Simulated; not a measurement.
## Zr17GeS36: single-point calculation (part 1 of 2)

System: Zr17GeS36 (defect cell, 54 atoms in the cell).
Method: DFT PBE, scalar-relativistic, plane waves, PAW, spin-polarised.

The structure derives from a Materials Project entry.

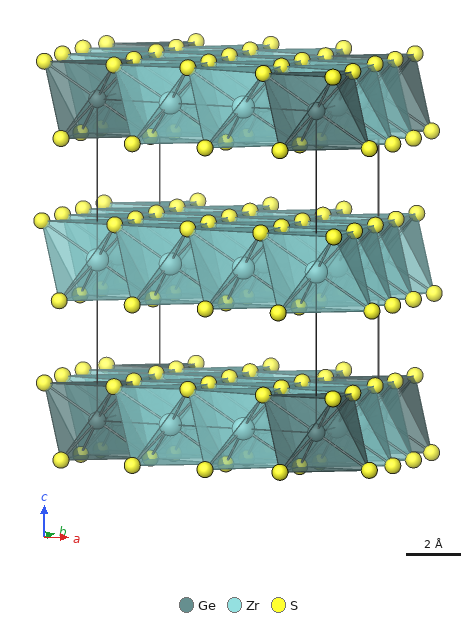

*The input geometry (polyhedral view of the cell of the calculation, seen at an oblique angle; polyhedra are completed across the faces of the cell). An atom can appear more than once, as a periodic image.*

Input file
```yaml
crystal:
  lattice:
    - [11.074148, 0.0, 0.0]
    - [-5.537074, 9.590493, 0.0]
    - [0.0, 0.0, 12.082154]
  atoms:
    - { symbol: Ge, position: [-6.1275e-06, -0.0002406078, 0.0005346385] }
    - { symbol: Zr, position: [0.0002105259, 0.0002094289, 0.5000300623] }
    - { symbol: Zr, position: [0.0002122069, 0.3333664419, 0.000572499] }
    - { symbol: Zr, position: [0.0002089307, 0.3333939705, 0.5000443723] }
    - { symbol: Zr, position: [0.0002065499, 0.6667562955, 0.0002407886] }
    - { symbol: Zr, position: [0.0002075102, 0.6670310095, 0.5000153243] }
    - { symbol: Zr, position: [0.3335418275, 7.31786e-05, 0.0004040975] }
    - { symbol: Zr, position: [0.333392577, 0.0002165948, 0.5000203058] }
    - { symbol: Zr, position: [0.3332712693, 0.3333787451, 0.0008310886] }
    - { symbol: Zr, position: [0.3333869052, 0.3333924194, 0.5000105592] }
    - { symbol: Zr, position: [0.3336028559, 0.6667970922, -0.0005909318] }
    - { symbol: Zr, position: [0.3335479477, 0.6668919202, 0.4997127038] }
    - { symbol: Zr, position: [0.6669350581, 9.66694e-05, 0.0002768457] }
    - { symbol: Zr, position: [0.667035152, 0.0002231638, 0.5000202637] }
    - { symbol: Zr, position: [0.6668442964, 0.333388591, 0.0012604252] }
    - { symbol: Zr, position: [0.6668796145, 0.3335544482, 0.5003969497] }
    - { symbol: Zr, position: [0.6669092179, 0.6665404802, -0.0004011519] }
    - { symbol: Zr, position: [0.6670391821, 0.6670320532, 0.5000209498] }
    - { symbol: S, position: [0.2224665634, 0.111320202, 0.380793326] }
    - { symbol: S, position: [0.2120317344, 0.1059830289, 0.8856821432] }
    - { symbol: S, position: [0.222334835, 0.4444713959, 0.3805737951] }
    - { symbol: S, position: [0.222788261, 0.4450465999, 0.8816429233] }
    - { symbol: S, position: [0.2223362429, 0.7781261628, 0.3805438812] }
    - { symbol: S, position: [0.2227867114, 0.777575929, 0.8814696251] }
    - { symbol: S, position: [0.555862379, 0.1115164728, 0.3809419165] }
    - { symbol: S, position: [0.5554917639, 0.1106720313, 0.8805781799] }
    - { symbol: S, position: [0.555860553, 0.4445669888, 0.3809566334] }
    - { symbol: S, position: [0.5551173355, 0.4443072418, 0.8804722702] }
    - { symbol: S, position: [0.5559743213, 0.7781103572, 0.3805803635] }
    - { symbol: S, position: [0.5550813281, 0.7776869128, 0.8812491183] }
    - { symbol: S, position: [0.88908697, 0.1113409949, 0.3808224793] }
    - { symbol: S, position: [0.8942013879, 0.1063054118, 0.8854786126] }
    - { symbol: S, position: [0.8889161879, 0.4445699485, 0.3809561921] }
    - { symbol: S, position: [0.8897102055, 0.4446538414, 0.8806128207] }
    - { symbol: S, position: [0.8890966966, 0.7779841209, 0.3808108558] }
    - { symbol: S, position: [0.8942332103, 0.7878388258, 0.8850637573] }
    - { symbol: S, position: [0.1063656753, 0.2123797588, 0.115578795] }
    - { symbol: S, position: [0.1113489553, 0.2224526888, 0.6192197027] }
    - { symbol: S, position: [0.1108656477, 0.5556043999, 0.1201369976] }
    - { symbol: S, position: [0.1115051631, 0.5558933397, 0.6191256407] }
    - { symbol: S, position: [0.1062161544, 0.8937865534, 0.1154779628] }
    - { symbol: S, position: [0.1113396363, 0.8890992355, 0.6192261074] }
    - { symbol: S, position: [0.4454451159, 0.2225806982, 0.1193261068] }
    - { symbol: S, position: [0.4444338421, 0.2223195604, 0.619523645] }
    - { symbol: S, position: [0.4452494137, 0.5557471072, 0.1200126772] }
    - { symbol: S, position: [0.4445738041, 0.5558544382, 0.619119186] }
    - { symbol: S, position: [0.4450955834, 0.8894654693, 0.1201471837] }
    - { symbol: S, position: [0.4445744021, 0.8889541369, 0.6191149326] }
    - { symbol: S, position: [0.777664826, 0.2226269661, 0.1192640647] }
    - { symbol: S, position: [0.7780781963, 0.222322443, 0.6195385464] }
    - { symbol: S, position: [0.7775389411, 0.5550633077, 0.1189443168] }
    - { symbol: S, position: [0.7781052284, 0.556016887, 0.6195592566] }
    - { symbol: S, position: [0.7883573792, 0.8938646262, 0.1151062732] }
    - { symbol: S, position: [0.7779713308, 0.8890878039, 0.6192348139] }
magnetization:
  spin_polarized: true
basis:
  ecutwfc: 420
  fft_grid_basis: typed
kpoints:
  mp_grid: { grid: [3, 3, 1] }
hamiltonian:
  xc: pbe
  pseudopotentials: { kind: paw }
scf:
  occupations: { method: gaussian, width: 0.05 }
  n_extra_bands: 20
output:
  forces: true
  stress: false
  eigenvalues: true
  bader: false
  write_density: false
  volumetric_format: npy
  populations: true
  band_densities: [{ e_range: [-0.7, -0.09] }, { e_range: [0.06, 0.67] }]
  dos:
    e_range: [-30, 8]
    de: 0.02
    method: { smearing: { sigma: 0.03, scheme: gaussian } }
    projected: { site_lists: { Ge: [Ge], S: [S], Zr: [Zr] } }
checkpoint:
  read: start.run
  write: ck
  compress: false
  write_wavefunctions: false
  write_every: 100000
```

Launched with:
```bash
dft run input.yaml --threads 8 --pin off --max-ram 16384MiB --backend cpu --events-out ev --progress --plain --runs-dir out
```

The program's output
```
Warning: checkpoint.read: spin seed differs: saved 6def943f759b…, current fabeab18c3a5…; the loaded state replaces the seed-built initial guess (but the starting_ns of a DFT+U solve that opens without the state's occupation matrices), so the run may converge into the producing seed's basin, or, where the symmetry group that follows from this deck's starting moments and starting_ns does not hold the saved magnetisation, lose that magnetisation at its first build. Where atoms have moved since the state was saved, this difference can also decide whether moments are moved with them. A self-consistent run of this deck without the state starts from its starting moments and, under a DFT+U term, its starting_ns
scf.n_extra_bands = 20 over 217 filled bands (N_el = 434.0): the run solves 237 bands
Engine: dft, aarch64-unknown-linux-gnu
Pseudopotentials: kind: paw
Pseudopotential: Ge, paw, valence charge 14, recommended cutoff 420 eV (normal), Ge.paw
Pseudopotential: Zr, paw, valence charge 12, recommended cutoff 420 eV (normal), Zr.paw
Pseudopotential: S, paw, valence charge 6, recommended cutoff 420 eV (normal), S.paw
Functional definition: PBE
  parameter kappa = 0.804
  parameter beta = 0.06672455060314922
  exchange = pbe_x(kappa = kappa, mu = beta*pi^2/3)
  correlation = pbe_c(beta = beta)
Crystal: 54 atoms, lattice volume = 1283.204 Å³
Basis set: ecut = 420 eV, 25067 PW (Γ), exchange–correlation on 150×150×162 points (8 copies of the dense FFT grid, shifted against one another)
Bands: 237, of which v1, the nominal top of the filled ones, is band 217 counted from 1 (216 counted from 0)
Symmetry: 1 space group operations
Space group: P1 (ITA 1), of the structure as read, at distance tolerance 1.1e-4 Å
k-points: 5 of 9 (time reversal used)
Non-local potential: Ge, projectors of the file, l = 0: 2, l = 1: 2, l = 2: 3, l = 3: 1
Non-local potential: Zr, projectors of the file, l = 0: 3, l = 1: 2, l = 2: 2, l = 3: 2
Non-local potential: S, projectors of the file, l = 0: 2, l = 1: 2, l = 2: 2
PAW form: soft (Blöchl's): semilocal exchange-correlation on the pseudo side does not see the compensation charge
PAW one-centre angular grid: Ge, 590 points (default); XC on 64 Gauss nodes
PAW one-centre angular grid: Zr, 590 points (default); XC on 64 Gauss nodes
PAW one-centre angular grid: S, 110 points (default); XC on 64 Gauss nodes
Initial density: read from a saved state, or passed on in memory by an earlier SCF of this step, an earlier step, the calling program or the single point that the run made first
Stability of the state it starts from, as read at its close in the collinear treatment: not read negative (Ritz values of 1 − χ₀K, real part plus size of imaginary part, from 0.98 to 1.0, by its mixing steps under no symmetry); its run was given moments
Initial wavefunctions: pseudopotential atomic-orbital guess
Functional: x = pbe(κ = 0.804, μ = 0.2195149727645171), c = pbe(β = 0.06672455060314922)
iter 1 solved again at ethr=4.13e-8 eV; its pass at ethr=3.10e-3 eV (dr2=1.79e-4 eV) is discarded
SCF iter   1: F=—  HF=-107973.666178 eV  |F-HF|=—  |Δ(HF+E_count)|=         —  Δρ=5.95e-7 (↑5.90e-7 ↓5.95e-7)  dr2=2.98e-8  dr2_m=7.87e-13  M=0.000 μB ∫|m|=0.000 μB  β_m=0.30  ethr=4.13e-8  ⟨swp⟩=4.0  Hψ=16492  notcnv=0
preconditioner: auto → Resta (q_TF=auto, 2.277 Å⁻¹)  ε∞=8.8  [insulator: Δε(μ)=0.170 eV  Ē_g=6.306 eV  σ=0.050 eV  W_gap=0.98  n_scr=242 (ndim 8)  ℏωp=17.6 eV  f_vac=0.031  D(μ)=0.65/eV (n_scr^D=0)  ε∞_Penn≈8.8]
spin=Collinear: Resta preconditioning applied to the charge; magnetization (m = ρ↑ − ρ↓) channel mixes plain (no charge-response kernel on spin).
SCF iter   2: F=—  HF=-107973.667573 eV  |F-HF|=—  |Δ(HF+E_count)|=   1.39e-3  Δρ=4.50e-7 (↑4.48e-7 ↓4.50e-7)  dr2=2.00e-8  dr2_m=4.63e-13  M=0.000 μB ∫|m|=0.000 μB  β_m=0.65  ethr=6.86e-12  ⟨swp⟩=7.0  Hψ=8940  notcnv=0
SCF iter   3: F=-107973.667573 eV  HF=-107973.667573 eV  |F-HF|=8.40e-9  |Δ(HF+E_count)|=   1.58e-8  Δρ=2.57e-7 (↑2.57e-7 ↓2.57e-7)  dr2=7.17e-9  dr2_m=1.13e-13  M=0.000 μB ∫|m|=0.000 μB  ethr=4.60e-12  ⟨swp⟩=1.2  Hψ=5872  notcnv=0
SCF 1 converged in 3 iterations: F = -107973.667573 eV  dr2 = 7.17e-9
  greatest PAW one-centre occupation: 0.999 electrons in one spin orbital (limit 2), on the Ge atom at site 0 (counted from 0), in its partial waves of l = 2
NSCF: frozen V_eff on 5 k-points
SCF converged after 3 iterations
Magnetization: 0.0000 μB (217.0000 up, 217.0000 down)
Absolute magnetization: 0.0000 μB (∫|ρ↑−ρ↓|, with the PAW one-centre terms)
Spin contamination: 0.0000 ħ² per cell (⟨S²⟩ above its minimum at these occupations)
Per-site moments (μB) at R_I (Å): [(-4.264494825802429e-8, 1.0134316250868), (5.421663838950909e-9, 1.0610760734887448), (4.145899302304935e-8, 1.0606896293489512), (2.5737569134709136e-9, 1.0605054236839926), (4.107274355253507e-8, 1.0610179150901613), (2.8848467581128988e-9, 1.0605297680416734), (4.049437529788226e-8, 1.0612003212014451), (2.4795623964126653e-9, 1.0604802310437598), (4.16095261628188e-8, 1.0607725748705694), (2.699713137534882e-9, 1.0604577016946413), (8.623347214168272e-9, 1.055469364878746), (2.974551327516447e-9, 1.061042853228297), (4.070175940690408e-8, 1.0611747343981497), (3.362194920797156e-9, 1.0604714529422874), (9.49784171643758e-9, 1.0550229545793501), (3.127965275061756e-9, 1.0610827709321933), (4.050681062908568e-8, 1.0608717770856828), (2.8883674486910616e-9, 1.0605244638407851), (-5.372853022128962e-9, 1.0604802310437598), (-3.0347872119833616e-8, 1.0155325311068346), (-4.176055006034361e-9, 1.0613985358111775), (-2.4691172503470985e-8, 1.0554998844972228), (-3.7101171019342935e-9, 1.0613763640590586), (-2.425773726589248e-8, 1.055469364878746), (-6.457669827416105e-10, 1.0611447641823664), (-1.899096434621212e-8, 1.0617651363066396), (-3.480154698288936e-10, 1.0610827709321933), (-2.068020683388974e-8, 1.0608717770856828), (-4.13958275751859e-9, 1.061347530091906), (-2.2979025336024635e-8, 1.055699434153746), (-6.5197926515831615e-9, 1.0604714529422874), (-3.3242237544792395e-8, 1.017087755272913), (-6.956050702134011e-10, 1.0611002852308262), (-1.9399279063147792e-8, 1.0617466295099007), (-4.826501305267274e-9, 1.0605244638407851), (-3.366501715136222e-8, 1.0168902374768276), (-3.8604964883621365e-8, 1.0179741389851245), (-5.1322738030467664e-9, 1.0604577016946413), (-2.0161792135050002e-8, 1.0616382264284416), (-1.3450760255499997e-9, 1.061042853228297), (-3.683498854981669e-8, 1.0163013011889646), (-6.425276491269219e-9, 1.060497514216737), (-2.4826746668273436e-8, 1.0551769240423639), (-4.559302095970897e-9, 1.0614926680279164), (-1.921958655838477e-8, 1.061469934348512), (-2.0159524563984267e-9, 1.0610921241093472), (-1.7873160605585738e-8, 1.06165901944308), (-2.3055584489721466e-9, 1.061076533051786), (-2.5519325052985176e-8, 1.0556054451076928), (-4.84890534517621e-9, 1.0615223860348861), (-2.525287162999984e-8, 1.0550229545793501), (-5.019661800321636e-9, 1.061519268206685), (-3.384218753191035e-8, 1.0134316250868), (-6.132154552526331e-9, 1.0605292147291683)]
Free energy (F): -107973.667573 eV
Harris-Foulkes:  -107973.667573 eV  (|F-HF|=8.40e-9)
Internal energy: -107973.666757 eV  (E = F + TS)
E sigma→0 (E₀):  -107973.667165 eV
Entropy (-TS):   -0.000815 eV (-0.015 meV/atom)
Fermi energy:    6.431151 eV
--- Per-component energies (eV) ---
  E_band       = -3251.959384
  E_kinetic    = 9600.578585
  E_local      = -27007.067267  (includes V_loc(G=0)·N_el)
  E_nonlocal   = 2764.713199
  E_hartree    = 9849.782485
  E_xc         = -6328.946536
  E_vxc        = -6467.582747  (∫ρ·V_xc dr)
  E_paw        = -73837.131612  (= ΣΔE_a)
  E_vpaw       = -1842.167123  (= ΣTr[D̂ρ^β])
  E_aug_tail   = 0.000801  (compensation charges beyond the density's cutoff)
  E_ewald      = -23015.596411
  E_smearing   = -0.000815  (= −TS)
  E_closure    = 0.000000  (closes the sum)
  Σ components = -107973.667573   (vs F -107973.667573, Δ=0.00e0)
--- Forces (eV/Å), atoms counted from 1 ---
  atom   1  Ge     0.00405020     0.00661693    -0.00355173
  atom   2  Zr     0.00079418    -0.00035014    -0.00002820
  atom   3  Zr    -0.00333591     0.00769347    -0.00254371
  atom   4  Zr     0.00003405    -0.00105659     0.00178292
  atom   5  Zr     0.00474961    -0.00645542    -0.00083540
  atom   6  Zr    -0.00102892     0.00235789     0.00143021
  atom   7  Zr     0.00234832    -0.00063422     0.00269868
  atom   8  Zr    -0.00166322     0.00049619     0.00075311
  atom   9  Zr     0.00951076     0.00478551    -0.00304477
  atom  10  Zr     0.00043436    -0.00187026     0.00152515
  atom  11  Zr    -0.00302380    -0.00420608    -0.00589074
  atom  12  Zr    -0.00048437     0.00063911     0.00178438
  atom  13  Zr    -0.00098824     0.00335066    -0.00030985
  atom  14  Zr     0.00093364     0.00041451     0.00188965
  atom  15  Zr     0.00455234     0.00280038     0.00148821
  atom  16  Zr    -0.00029875    -0.00047950     0.00175009
  atom  17  Zr    -0.00501801    -0.00235279     0.00015242
  atom  18  Zr     0.00102103     0.00143867     0.00203363
  atom  19  S     -0.00059579     0.00192029     0.00314403
  atom  20  S      0.00221973     0.00299960    -0.00232817
  atom  21  S     -0.00050727    -0.00007421    -0.00169425
  atom  22  S     -0.00129029     0.00339542     0.00362247
  atom  23  S      0.00134109    -0.00245549     0.00041805
  atom  24  S      0.00248912     0.00274218     0.00258188
  atom  25  S      0.00064066     0.00133222     0.00157975
  atom  26  S     -0.00196709    -0.00512549    -0.00215735
  atom  27  S      0.00089671     0.00005436    -0.00046730
  atom  28  S     -0.00090174     0.00317638    -0.00053683
  atom  29  S      0.00004004    -0.00094969    -0.00291531
  atom  30  S      0.00080105    -0.00220298     0.00653495
  atom  31  S     -0.00068328     0.00158344     0.00149434
  atom  32  S      0.00840302    -0.00594249    -0.00047199
  atom  33  S     -0.00011322    -0.00056835     0.00059818
  atom  34  S     -0.00327492    -0.00062481    -0.00235337
  atom  35  S     -0.00033764    -0.00222859     0.00164211
  atom  36  S     -0.00155805     0.00455604     0.00319870
  atom  37  S     -0.00410041    -0.00921120     0.00173139
  atom  38  S     -0.00095266     0.00138238     0.00157606
  atom  39  S      0.00288704    -0.00176451     0.00072284
  atom  40  S      0.00030593    -0.00177796     0.00005359
  atom  41  S     -0.00223146     0.00482728    -0.00760635
  atom  42  S      0.00048205    -0.00057722     0.00029770
  atom  43  S     -0.00391503    -0.00207212    -0.00527847
  atom  44  S      0.00017958     0.00132764     0.00013826
  atom  45  S      0.00590611    -0.00198693     0.00273092
  atom  46  S     -0.00051274    -0.00005951    -0.00036428
  atom  47  S     -0.00408773     0.00234108    -0.00018484
  atom  48  S      0.00065125    -0.00098939     0.00076927
  atom  49  S     -0.00387742    -0.00436135    -0.00409720
  atom  50  S      0.00061326     0.00123452    -0.00041134
  atom  51  S      0.00023057    -0.00032857    -0.00067358
  atom  52  S      0.00064057    -0.00216512    -0.00288555
  atom  53  S     -0.00951599    -0.00094678     0.00091868
  atom  54  S     -0.00089282     0.00035080    -0.00040441
  max |Σ_I F_I| component: 6.64e-6 eV/Å
--- Band table (eV; the first three rows and the last of 10) ---
```

Run time: the run behind this (54 atoms in its input, 3 SCF iterations) took 11 min on 8 threads of Arm Neoverse V2, with a peak memory of 12 GiB. The host was shared, and the program was a development build.
